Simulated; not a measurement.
Given this structure:

```xyz
2
Lattice="2.4560 0.0000 0.0000 -1.2280 2.1269 0.0000 0.0000 0.0000 8.5238" Properties=species:S:1:pos:R:3 pbc="T T T"
C     0.0000    1.4179    4.2619
C     1.2280    0.7090    4.2619
```

Before looking at a picture, describe the arrangement of atoms.

The element is carbon. The cell holds two atoms. C sits among three C in a trigonal planar arrangement at 1.42 Å. The contacts within bonding distance build C layers parallel to (001).

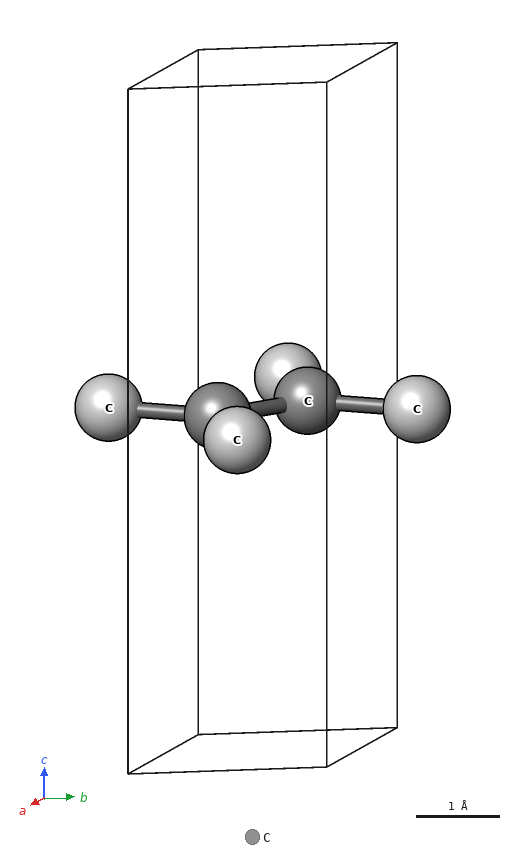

The image is a ball-and-stick drawing of a crystal, viewed slightly off an axis. Atoms at the boundary of the simulation cell (the box) are drawn once for each face, edge or corner they touch. Outside the box, the atoms bonded to those within are drawn, in fainter colours. Colours: carbon grey.

Origin of the cell: a structure listed in the Materials Project. Earlier steps of the study may have refined or changed the cell and positions. It went into a calculation with the program.

Timing: the r2SCAN single point behind this (2 atoms in its input) took 1.4 s (wall time) on 2 threads of Intel Xeon 6975P-C (Granite Rapids), with a peak memory of 0.48 GiB. The host was shared, so the time is rough. The program was a development build.
